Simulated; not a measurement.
System: TiSi, space group Pnma (No. 62).

Structure:
```xyz
16
Lattice="0.0000 -3.6224 0.0000 0.0000 0.0000 -4.9638 12.9036 0.0000 0.0000" Properties=species:S:1:pos:R:3 pbc="T T T"
Ti    2.7492   -2.7168   -3.1243
Ti    9.2010   -2.7168   -3.1243
Ti    0.4767   -0.9056   -1.8395
Ti    6.9285   -0.9056   -1.8395
Ti    3.7026   -0.9056   -0.6424
Ti   10.1544   -0.9056   -0.6424
Ti   12.4269   -2.7168   -4.3214
Ti    5.9751   -2.7168   -4.3214
Si    1.8976   -2.7168   -0.7266
Si    8.3494   -2.7168   -0.7266
Si    1.3283   -0.9056   -4.2372
Si    7.7801   -0.9056   -4.2372
Si    4.5542   -0.9056   -3.2085
Si   11.0060   -0.9056   -3.2085
Si   11.5753   -2.7168   -1.7553
Si    5.1235   -2.7168   -1.7553
```

How it was computed, with an electronic-structure code: rigid slide of a crystal across a plane by tilting cell vector c, one fault a cell, unrelaxed, by plane-wave density functional theory with PAW datasets, free energies less that of the undisturbed cell; scalar-relativistic. Level: PBEsol, no spin polarisation.

| setting | value |
| --- | --- |
| wave cutoff | 420 eV |
| k mesh | 11×8×3 |
| occupations | Gaussian |
| smearing width | 0.15 eV |
| k shift | (0, 0, 0) (mesh steps) |
| start | relaxed |
| height of the cut | 0 (fraction of cell vector c) |
| slip vector | (1, 0) (multiples of cell vectors a and b) |

The points at slip 0.6, 0.7, 0.8 and 0.9 follow from computed ones by symmetry.

Predict the fault energy and shear traction against slip. The slip takes the values 0.0, 0.1, 0.2, 0.3, 0.4, 0.5, 0.6, 0.7, 0.8, 0.9.

The highest fault energy among the points, a lower bound to the barrier to rigid slip along this vector, is 10200 mJ/m² at slip 0.5; no local minimum, hence no metastable fault, shows among the points. The shear traction goes from 0 GPa at slip 0.0 to −33 GPa at 0.9, not monotonically, with a high of 94 GPa at 0.3 and a low of −94 GPa at 0.7. The spacing at cut is 0.952 Å.

| slip (fraction of the slip vector) | fault energy (mJ/m²) | shear traction (GPa) |
| --- | --- | --- |
| 0.0 | 0.0 | 0 |
| 0.1 | 590.9 | 33 |
| 0.2 | 2458.3 | 70 |
| 0.3 | 5520.8 | 94 |
| 0.4 | 8727.5 | 74 |
| 0.5 | 10173.8 | 0 |
| 0.6 | 8727.5 | −74 |
| 0.7 | 5520.8 | −94 |
| 0.8 | 2458.3 | −70 |
| 0.9 | 590.9 | −33 |

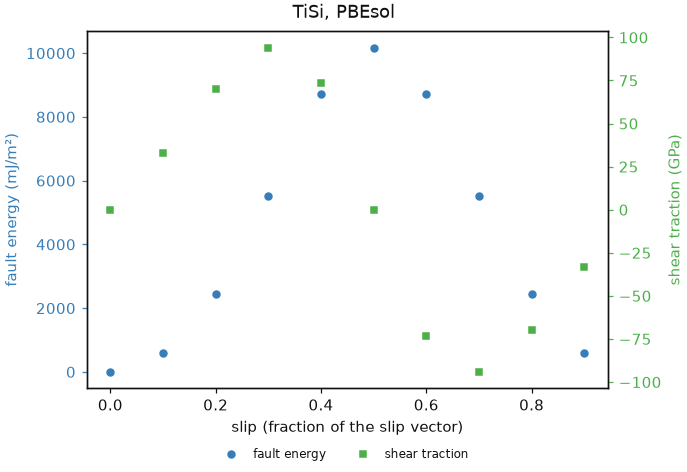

Note: atoms far too close at some points of the scan.

Run times: 6 of the runs behind this (PBEsol single point; inputs of 16 atoms) took 17 to 40 s of wall time each (median 30 s), on 2 threads of AMD EPYC 9R45 (Zen 5). Launch command: `dft run input.yaml --threads 2 --pin off --max-ram 5120MiB --backend cpu --events-out ev --progress --plain --runs-dir out`. The hosts were shared, so the times are rough. The program was a development build.
